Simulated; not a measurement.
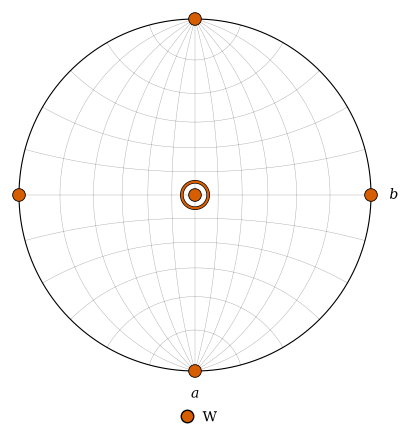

Crystal: WN, a calculation's input that goes back to an entry of the Crystallography Open Database (an earlier step may have relaxed or displaced it). Directions from one nitrogen atom at (1/2, 0, 0) to its bonded neighbours, in stereographic projection down c (filled: above the plane of the page or in it, open: below). All values are computed from the atomic coordinates in the standard setting (tolerance 0.002 Å).

Neighbours are counted up to 2.64 Å for W.

```yaml
crystal:
  lattice:
    - [4.13000, 0.00000, 0.00000]
    - [0.00000, 4.13000, 0.00000]
    - [0.00000, 0.00000, 4.13000]
  atoms:
    - { symbol: W, position: [0.00000, 0.00000, 0.00000] }
    - { symbol: N, position: [0.50000, 0.00000, 0.00000] }
    - { symbol: W, position: [0.00000, 0.50000, 0.50000] }
    - { symbol: N, position: [0.50000, 0.50000, 0.50000] }
    - { symbol: W, position: [0.50000, 0.00000, 0.50000] }
    - { symbol: N, position: [0.00000, 0.00000, 0.50000] }
    - { symbol: W, position: [0.50000, 0.50000, 0.00000] }
    - { symbol: N, position: [0.00000, 0.50000, 0.00000] }
```

How many neighbours are there, and at what angles?

Answer. 6: 6 W at 2.06 Å. Angles between bonds: 90° (12×), 180° (3×).

What is the site's symmetry in the crystal?

Answer. Point group m-3m (Oh), order 48: three fourfold axes, four threefold axes, six twofold axes, nine mirror planes, an inversion centre. In No. 225, Fm-3m this is Wyckoff position 4b.

Run time: the PBEsol single point behind this (2 atoms in its input) needed 1.6 s on one thread (processor not recorded). The command was `dft run input.yaml --threads 1 --pin off --max-ram 1228MiB --backend cpu --events-out ev --progress --plain --runs-dir out`. The program was a development build.
